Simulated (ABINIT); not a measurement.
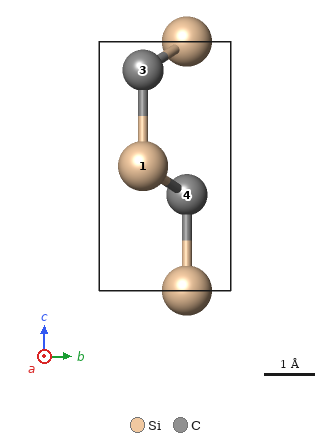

Figure 1. The input geometry (ball-and-stick view of the cell of the calculation, along the a axis; atoms are numbered from 1 in the order of the input). An atom can appear more than once, as a periodic image. Near neighbours in the periodic cell (some may lie outside the picture): Si has 4 C at 1.87 to 1.94 Å; C has 4 Si at 1.87 to 1.94 Å.

# SiC: geometry relaxation (part 1 of 3)

The run: geometry relaxation of SiC (P6₃mc, 4 atoms in the cell). Method and program: Kohn-Sham DFT of a periodic cell, BP86, JTH PAW PBE v2.0, no spin polarisation (ABINIT 10.8.3).

The structure derives from an entry of the Crystallography Open Database.

Log
```
.Version 10.8.3 of ABINIT
 Symmetries : space group P6_3 m c (#186); Bravais hP (primitive hexag.)
================================================================================
 Values of the parameters that define the memory need of the present run
     intxc =       0    ionmov =       2      iscf =      17    lmnmax =       8
     lnmax =       4     mgfft =      45  mpssoang =       2    mqgrid =    3001
     natom =       4  nloc_mem =       2    nspden =       1   nspinor =       1
    nsppol =       1      nsym =      12    n1xccc =       1    ntypat =       2
    occopt =       3   xclevel =       2
       mpw =        1410          nfft =       32805          nkpt =          42
 PAW method is used; the additional fine FFT grid is defined by:
   mgfftf=        60    nfftf =     77760
================================================================================
================================================================================

--------------------------------------------------------------------------------
------------- Echo of variables that govern the present computation ------------
--------------------------------------------------------------------------------
 -outvars: echo values of preprocessed input variables --------
            acell      5.8127975593E+00  5.8127975593E+00  9.5393374771E+00 Bohr
              amu      2.80855000E+01  1.20110000E+01
          chkprim           0
      chksymtnons           0
          dilatmx      1.08000000E+00
             ecut      1.90000000E+01 Hartree
           ecutsm      5.00000000E-01 Hartree
           enunit           1
           ionmov           2
              ixc     -106132
         kptrlatt       10    0    0      0   10    0      0    0    5
          kptrlen      4.76966874E+01
            natom           4
            nband          12
            ngfft          27      27      45
          ngfftdg          36      36      60
             nkpt          42
            nstep         100
             nsym          12
            ntime          60
           ntypat           2
           occopt           3
          optcell           2
        pawecutdg      3.80000000E+01 Hartree
          pawovlp     -1.0000000000E+00
         pawxcdev           0
           prtden           0
        prtebands           0
           prteig           0
            prtwf           0
            rprim      1.0000000000E+00  0.0000000000E+00  0.0000000000E+00
                      -5.0000000000E-01  8.6602540380E-01  0.0000000000E+00
                       0.0000000000E+00  0.0000000000E+00  1.0000000000E+00
          spgroup         186
           tolmxf      1.00000000E-04
           tolsym      1.00000000E-06
           tolvrs      1.00000000E-09
           tsmear      1.83746611E-03 Hartree
            typat      1  1  2  2
           useylm           1
           xangst      1.5379999989E+00  8.8796471342E-01  2.5239999983E+00
                      -2.2766973476E-16  1.7759294268E+00  0.0000000000E+00
                       1.5379999989E+00  8.8796471342E-01  4.4674799970E+00
                      -2.2766973476E-16  1.7759294268E+00  1.9434799987E+00
            xcart      2.9063987796E+00  1.6780101178E+00  4.7696687386E+00
                      -4.3023344585E-16  3.3560202357E+00  0.0000000000E+00
                       2.9063987796E+00  1.6780101178E+00  8.4423136672E+00
                      -4.3023344585E-16  3.3560202357E+00  3.6726449287E+00
             xred      6.6666666667E-01  3.3333333333E-01  5.0000000000E-01
                       3.3333333333E-01  6.6666666667E-01  0.0000000000E+00
                       6.6666666667E-01  3.3333333333E-01  8.8500000000E-01
                       3.3333333333E-01  6.6666666667E-01  3.8500000000E-01
            znucl       14.00000    6.00000

================================================================================

 chkinp: Checking input parameters for consistency.

================================================================================
== DATASET  1 ==================================================================

--- !DatasetInfo
iteration_state: {dtset: 1, }
dimensions: {natom: 4, nkpt: 42, mband: 12, nsppol: 1, nspinor: 1, nspden: 1, mpw: 1410, }
cutoff_energies: {ecut:  19.0, pawecutdg:  38.0, }
electrons: {nelect:   1.60000000E+01, charge:   0.00000000E+00, occopt:   3.00000000E+00, tsmear:   1.83746611E-03, }
meta: {optdriver: 0, ionmov: 2, optcell: 2, iscf: 17, paral_kgb: 0, }
...

 Real(R)+Recip(G) space primitive vectors, cartesian coordinates (Bohr,Bohr^-1):
 R(1)=  5.8127976  0.0000000  0.0000000  G(1)=  0.1720342  0.0993240  0.0000000
 R(2)= -2.9063988  5.0340304  0.0000000  G(2)=  0.0000000  0.1986480  0.0000000
 R(3)=  0.0000000  0.0000000  9.5393375  G(3)=  0.0000000  0.0000000  0.1048291
 Unit cell volume ucvol=  2.7913818E+02 bohr^3
 Angles (23,13,12)=  9.00000000E+01  9.00000000E+01  1.20000000E+02 degrees

 Coarse grid specifications (used for wave-functions):

 getcut: wavevector=  0.0000  0.0000  0.0000  ngfft=  27  27  45
         ecut(hartree)=     22.162   => boxcut(ratio)=   2.11276

 Fine grid specifications (used for densities):

 getcut: wavevector=  0.0000  0.0000  0.0000  ngfft=  36  36  60
         ecut(hartree)=     44.323   => boxcut(ratio)=   2.06651

--- Pseudopotential description ------------------------------------------------
- pspini: atom type   1  psp file is ./Si.GGA_PBE-JTH.xml
 Pseudopotential format is: paw10
 basis_size (lnmax)=  4 (lmn_size=  8), orbitals=   0   0   1   1
 Spheres core radius: rc_sph= 1.90944987
 Shapefunction is BESSEL type: shapef(r,l)=aa(1,l)*jl(q(1,l)*r)+aa(2,l)*jl(q(2,l)*r)
 Radius for shape functions =  1.60149249
 Compensation charge density is not taken into account in XC energy/potential

- pspini: atom type   2  psp file is ./C.GGA_PBE-JTH.xml
 Pseudopotential format is: paw10
 basis_size (lnmax)=  4 (lmn_size=  8), orbitals=   0   0   1   1
 Spheres core radius: rc_sph= 1.50736703
 Shapefunction is SIN type: shapef(r)=[sin(pi*r/rshp)/(pi*r/rshp)]**2
 Radius for shape functions =  1.30052589
 Compensation charge density is not taken into account in XC energy/potential

   2.91409616E+02                                ecore*ucvol(ha*bohr**3)
--------------------------------------------------------------------------------

================================================================================

=== [ionmov= 2] Broyden-Fletcher-Goldfarb-Shanno method (forces)
================================================================================

--- Iteration: ( 1/60) Internal Cycle: (1/1)
--------------------------------------------------------------------------------

---SELF-CONSISTENT-FIELD CONVERGENCE--------------------------------------------

--- !BeginCycle
iteration_state: {dtset: 1, itime: 1, icycle: 1, }
solver: {iscf: 17, nstep: 100, nline: 4, wfoptalg: 10, }
tolerances: {tolvrs: 1.00E-09, }
...

     iter   Etot(hartree)      deltaE(h)  residm     nres2
 ETOT  1  -19.566411900868    -1.957E+01 7.329E-02 3.935E+01
 ETOT  2  -19.476418687145     8.999E-02 1.075E-02 3.799E+00
 ETOT  3  -19.472380996259     4.038E-03 4.580E-03 5.472E-01
 ETOT  4  -19.472328462321     5.253E-05 9.033E-04 4.566E-03
 ETOT  5  -19.472384752191    -5.629E-05 3.601E-04 1.046E-03
 ETOT  6  -19.472396960362    -1.221E-05 3.417E-04 4.732E-05
 ETOT  7  -19.472399076429    -2.116E-06 2.239E-04 5.319E-06
 ETOT  8  -19.472399547997    -4.716E-07 1.538E-04 1.089E-06
 ETOT  9  -19.472399675650    -1.277E-07 8.152E-05 8.022E-08
 ETOT 10  -19.472399708395    -3.275E-08 6.498E-05 1.370E-07
 ETOT 11  -19.472399716835    -8.440E-09 2.829E-05 1.242E-08
 ETOT 12  -19.472399719237    -2.402E-09 2.747E-05 8.408E-09
 ETOT 13  -19.472399719884    -6.471E-10 1.048E-05 6.985E-10

 At SCF step   13       nres2   =  6.99E-10 < tolvrs=  1.00E-09 =>converged.

 Cartesian components of stress tensor (hartree/bohr^3)
  sigma(1 1)= -2.02046838E-04  sigma(3 2)=  0.00000000E+00
  sigma(2 2)= -2.02046838E-04  sigma(3 1)=  0.00000000E+00
  sigma(3 3)= -5.15439410E-05  sigma(2 1)=  0.00000000E+00

--- !ResultsGS
iteration_state: {dtset: 1, itime: 1, icycle: 1, }
comment   : Summary of ground state results
lattice_vectors:
- [  5.8127976,   0.0000000,   0.0000000, ]
- [ -2.9063988,   5.0340304,   0.0000000, ]
- [  0.0000000,   0.0000000,   9.5393375, ]
lattice_lengths: [   5.81280,    5.81280,    9.53934, ]
lattice_angles: [ 90.000,  90.000, 120.000, ] # degrees, (23, 13, 12)
lattice_volume:   2.7913818E+02
convergence: {deltae: -6.471E-10, res2:  6.985E-10, residm:  1.048E-05, diffor: null, }
etotal    :  -1.94723997E+01
entropy   :   0.00000000E+00
fermie    :   3.40553162E-01
cartesian_stress_tensor: # hartree/bohr^3
- [ -2.02046838E-04,   0.00000000E+00,   0.00000000E+00, ]
- [  0.00000000E+00,  -2.02046838E-04,   0.00000000E+00, ]
- [  0.00000000E+00,   0.00000000E+00,  -5.15439410E-05, ]
pressure_GPa:   4.4684E+00
xred      :
- [  6.6667E-01,   3.3333E-01,   5.0000E-01, Si]
- [  3.3333E-01,   6.6667E-01,   0.0000E+00, Si]
- [  6.6667E-01,   3.3333E-01,   8.8500E-01,  C]
- [  3.3333E-01,   6.6667E-01,   3.8500E-01,  C]
cartesian_forces: # hartree/bohr
- [ -1.85290831E-28,  -1.06977711E-28,   1.46368068E-02, ]
- [  1.85290831E-28,   1.06977711E-28,   1.46368068E-02, ]
- [  3.70581662E-28,   2.13955422E-28,  -1.46368068E-02, ]
- [ -3.70581662E-28,  -2.13955422E-28,  -1.46368068E-02, ]
force_length_stats: {min:   1.46368068E-02, max:   1.46368068E-02, mean:   1.46368068E-02, }
...

 Integrated electronic density in atomic spheres:
 ------------------------------------------------
 Atom  Sphere_radius  Integrated_density
    1        1.90945          1.67130246
    2        1.90945          1.67130246
    3        1.50737          2.58218233
    4        1.50737          2.58218233

---OUTPUT-----------------------------------------------------------------------

 Cartesian coordinates (xcart) [bohr]
  2.90639877965000E+00  1.67801011783348E+00  4.76966873855000E+00
 -4.30233445854652E-16  3.35602023566696E+00  0.00000000000000E+00
  2.90639877965000E+00  1.67801011783348E+00  8.44231366723350E+00
 -4.30233445854652E-16  3.35602023566696E+00  3.67264492868350E+00
 Reduced coordinates (xred)
  6.66666666666667E-01  3.33333333333333E-01  5.00000000000000E-01
  3.33333333333333E-01  6.66666666666667E-01  0.00000000000000E+00
  6.66666666666667E-01  3.33333333333333E-01  8.85000000000000E-01
  3.33333333333333E-01  6.66666666666667E-01  3.85000000000000E-01
 Cartesian forces (fcart) [Ha/bohr]; max,rms= 1.46368E-02 8.45056E-03 (free atoms)
 -1.85290830839025E-28 -1.06977711061358E-28  1.46368067772210E-02
  1.85290830839025E-28  1.06977711061358E-28  1.46368067772210E-02
  3.70581661678050E-28  2.13955422122717E-28 -1.46368067772210E-02
 -3.70581661678050E-28 -2.13955422122717E-28 -1.46368067772210E-02
 Gradient of E wrt nuclear positions in reduced coordinates (gred)
  1.07705808926175E-27 -5.73325195904885E-44 -1.39625439435015E-01
 -1.07705808926175E-27  5.73325195904885E-44 -1.39625439435015E-01
 -2.15411617852351E-27  1.14665039180977E-43  1.39625439435015E-01
  2.15411617852351E-27 -1.14665039180977E-43  1.39625439435015E-01
 Scale of Primitive Cell (acell) [bohr]
  5.81279755930000E+00  5.81279755930000E+00  9.53933747710000E+00
 Real space primitive translations (rprimd) [bohr]
  5.81279755930000E+00  0.00000000000000E+00  0.00000000000000E+00
 -2.90639877965000E+00  5.03403035350044E+00  0.00000000000000E+00
  0.00000000000000E+00  0.00000000000000E+00  9.53933747710000E+00
 Unitary Cell Volume (ucvol) [Bohr^3]=  2.79138179208485E+02
 Angles (23,13,12)= [degrees]
  9.00000000000000E+01  9.00000000000000E+01  1.19999999999554E+02
 Lengths [Bohr]
  5.81279755930000E+00  5.81279755937834E+00  9.53933747710000E+00
 Stress tensor in cartesian coordinates (strten) [Ha/bohr^3]
 -2.02046837868586E-04  0.00000000000000E+00  0.00000000000000E+00
  0.00000000000000E+00 -2.02046837995730E-04  0.00000000000000E+00
  0.00000000000000E+00  0.00000000000000E+00 -5.15439409972413E-05
 Total energy (etotal) [Ha]= -1.94723997198840E+01

--- Iteration: ( 2/60) Internal Cycle: (1/1)
--------------------------------------------------------------------------------

---SELF-CONSISTENT-FIELD CONVERGENCE--------------------------------------------

--- !BeginCycle
iteration_state: {dtset: 1, itime: 2, icycle: 1, }
solver: {iscf: 17, nstep: 100, nline: 4, wfoptalg: 10, }
tolerances: {tolvrs: 1.00E-09, }
...

     iter   Etot(hartree)      deltaE(h)  residm     nres2
 ETOT  1  -19.474324416427    -1.947E+01 3.370E-05 2.742E-01
 ETOT  2  -19.473624942955     6.995E-04 1.352E-05 2.582E-02
 ETOT  3  -19.473559407431     6.554E-05 1.344E-05 1.432E-03
 ETOT  4  -19.473557626508     1.781E-06 5.451E-06 1.144E-04
 ETOT  5  -19.473557681435    -5.493E-08 7.352E-06 2.294E-05
 ETOT  6  -19.473557692010    -1.057E-08 3.277E-06 1.142E-06
 ETOT  7  -19.473557695453    -3.442E-09 4.212E-06 7.964E-08
 ETOT  8  -19.473557696530    -1.077E-09 1.896E-06 1.240E-08
 ETOT  9  -19.473557696687    -1.573E-10 2.419E-06 6.714E-10

 At SCF step    9       nres2   =  6.71E-10 < tolvrs=  1.00E-09 =>converged.

 Cartesian components of stress tensor (hartree/bohr^3)
  sigma(1 1)= -4.68939153E-05  sigma(3 2)=  0.00000000E+00
  sigma(2 2)= -4.68939154E-05  sigma(3 1)=  0.00000000E+00
  sigma(3 3)= -3.58003529E-05  sigma(2 1)=  0.00000000E+00

--- !ResultsGS
iteration_state: {dtset: 1, itime: 2, icycle: 1, }
comment   : Summary of ground state results
lattice_vectors:
- [  5.8480313,   0.0000000,   0.0000000, ]
- [ -2.9240156,   5.0645437,   0.0000000, ]
- [  0.0000000,   0.0000000,   9.5540883, ]
lattice_lengths: [   5.84803,    5.84803,    9.55409, ]
lattice_angles: [ 90.000,  90.000, 120.000, ] # degrees, (23, 13, 12)
lattice_volume:   2.8296926E+02
convergence: {deltae: -1.573E-10, res2:  6.714E-10, residm:  2.419E-06, diffor: null, }
etotal    :  -1.94735577E+01
entropy   :   0.00000000E+00
fermie    :   3.32595327E-01
cartesian_stress_tensor: # hartree/bohr^3
- [ -4.68939153E-05,   0.00000000E+00,   0.00000000E+00, ]
- [  0.00000000E+00,  -4.68939154E-05,   0.00000000E+00, ]
- [  0.00000000E+00,   0.00000000E+00,  -3.58003529E-05, ]
pressure_GPa:   1.2709E+00
xred      :
- [  6.6667E-01,   3.3333E-01,   5.0153E-01, Si]
- [  3.3333E-01,   6.6667E-01,   1.5344E-03, Si]
- [  6.6667E-01,   3.3333E-01,   8.8347E-01,  C]
- [  3.3333E-01,   6.6667E-01,   3.8347E-01,  C]
cartesian_forces: # hartree/bohr
- [  2.30218093E-28,   1.32916478E-28,   9.17965156E-03, ]
- [ -3.22305331E-28,  -1.86083069E-28,   9.17965156E-03, ]
- [  4.60436187E-29,   2.65832956E-29,  -9.17965156E-03, ]
- [  4.60436187E-29,   2.65832956E-29,  -9.17965156E-03, ]
force_length_stats: {min:   9.17965156E-03, max:   9.17965156E-03, mean:   9.17965156E-03, }
...

 Integrated electronic density in atomic spheres:
 ------------------------------------------------
 Atom  Sphere_radius  Integrated_density
    1        1.90945          1.65668637
    2        1.90945          1.65668637
    3        1.50737          2.58028913
    4        1.50737          2.58028913

---OUTPUT-----------------------------------------------------------------------
```

Time and hardware: the BP86 cell relaxation behind this (4 atoms in its input) needed 2 min (wall time) on one thread of Arm Neoverse V2. Launch command: `abinit run.abi > log 2>&1`. The host was shared, so the time is rough.
